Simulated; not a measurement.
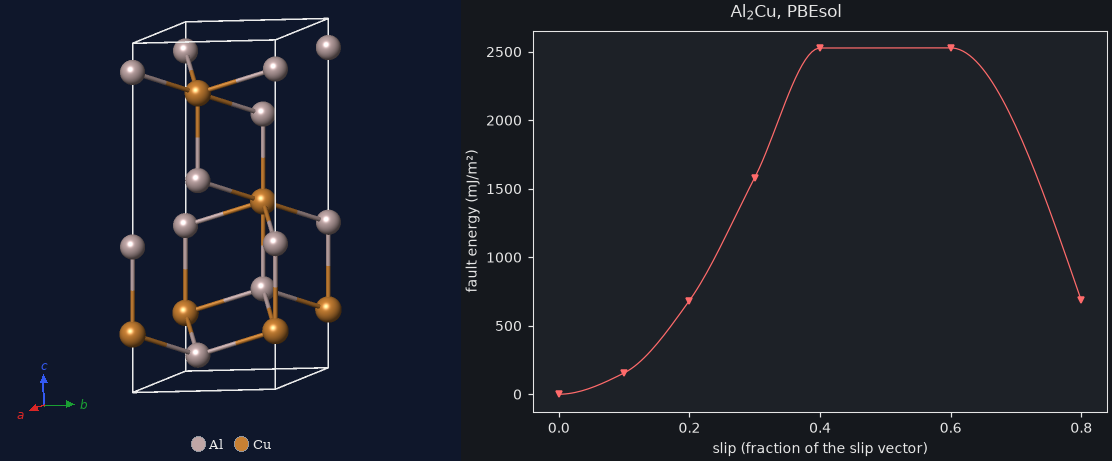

The picture above shows the fault energy against slip for Al₂Cu, space group Fm-3m (No. 225). The cell is drawn beside the plot.

Structure:
```yaml
crystal:
  lattice:
    - [-2.02463, 2.02463, -2.86301]
    - [-2.02463, -2.02463, 2.86301]
    - [0.00000, 8.09853, 5.72603]
  atoms:
    - { symbol: Al, position: [0.00000, 0.00000, 0.91665] }
    - { symbol: Al, position: [0.33333, 0.66667, 0.24998] }
    - { symbol: Al, position: [0.66667, 0.33333, 0.58332] }
    - { symbol: Al, position: [0.33333, 0.66667, 0.74998] }
    - { symbol: Al, position: [0.66667, 0.33333, 0.08332] }
    - { symbol: Al, position: [0.00000, 0.00000, 0.41665] }
    - { symbol: Cu, position: [0.66667, 0.33333, 0.83332] }
    - { symbol: Cu, position: [0.00000, 0.00000, 0.16665] }
    - { symbol: Cu, position: [0.33333, 0.66667, 0.49998] }
```

How it was computed, with an electronic-structure code: rigid slide of a crystal across a plane by tilting cell vector c, one fault a cell, unrelaxed, by plane-wave density functional theory with PAW datasets, free energies less that of the undisturbed cell; scalar-relativistic. Level: PBEsol, no spin polarisation.

- wave cutoff: 420 eV
- k mesh: 13×13×5
- occupations: Gaussian
- smearing width: 0.15 eV
- k shift: (0, 0, 0) (mesh steps)
- start: relaxed
- height of the cut: 0 (fraction of cell vector c)
- slip vector: (1, 0) (multiples of cell vectors a and b)

From this curve and the settings, what does the calculation give for the shear traction at the same points?

The shear traction goes from 0.00 GPa at slip 0.0 to −18.10 GPa at 0.8, not monotonically, with a high of 24.81 GPa at 0.3 and a low of −19.31 GPa at 0.6.

```csv
slip (fraction of the slip vector),shear traction (GPa)
0.0,0.00
0.1,8.07
0.2,18.16
0.3,24.81
0.4,19.28
0.6,-19.31
0.8,-18.10
```

Cost: 7 of the runs behind this (PBEsol single point; inputs of 9 atoms) needed 39 to 76 s of wall time each (median 57 s), on 2 threads of Intel Xeon Platinum 8488C (Sapphire Rapids). Launch command: `dft run input.yaml --threads 2 --pin off --max-ram 5120MiB --backend cpu --events-out ev --progress --plain --runs-dir out`. The hosts were shared, and the program was a development build.
